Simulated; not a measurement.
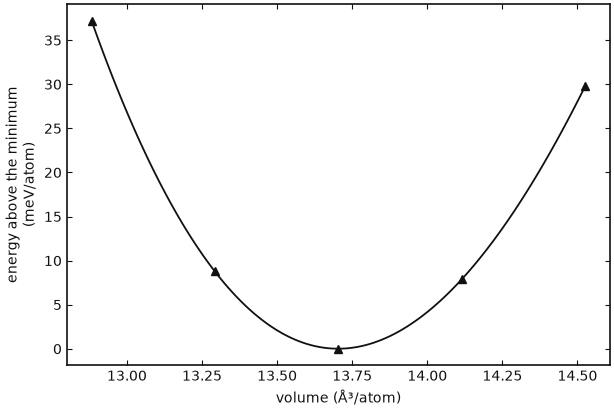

The figure shows the energy above the minimum against volume.

How it was computed, with an electronic-structure code: third-order Birch-Murnaghan fit to density functional energies at scaled volumes of the given relaxed cell, shape and atoms relaxed at each volume (as far as symmetry leaves them free); energies count from the fitted minimum; plane waves with PAW datasets, Γ-centred k mesh. Level: PBE, no spin polarisation.

For which of these solids was it computed?
A. Cu₂Se, Fm-3m (No. 225)
B. ScRh₃C, Pm-3m (No. 221)
C. InPd, Pm-3m (No. 221)

B, ScRh₃C: energy above the minimum from 0.0 meV/atom to 37.2 meV/atom, V0 13.7 Å³/atom, B0 216 GPa. The others give: InPd, energy above the minimum from 0.0 meV/atom to 25.4 meV/atom, V0 18.05 Å³/atom, B0 110 GPa; Cu₂Se, energy above the minimum from 0.0 meV/atom to 17.3 meV/atom, V0 16.54 Å³/atom, B0 82.1 GPa.

For Cu₂Se, limits of the calculation: the gap is small or closes, and spin-orbit coupling could change it.

Cost: 15 of the runs behind this (inputs of 2 to 5 atoms) took 1.9 to 34 s of wall time each (median 4.9 s), on 1 to 2 threads of Arm Neoverse V2 or Intel Xeon 6975P-C (Granite Rapids), where recorded. Some hosts were shared with other jobs. The program was a development build.
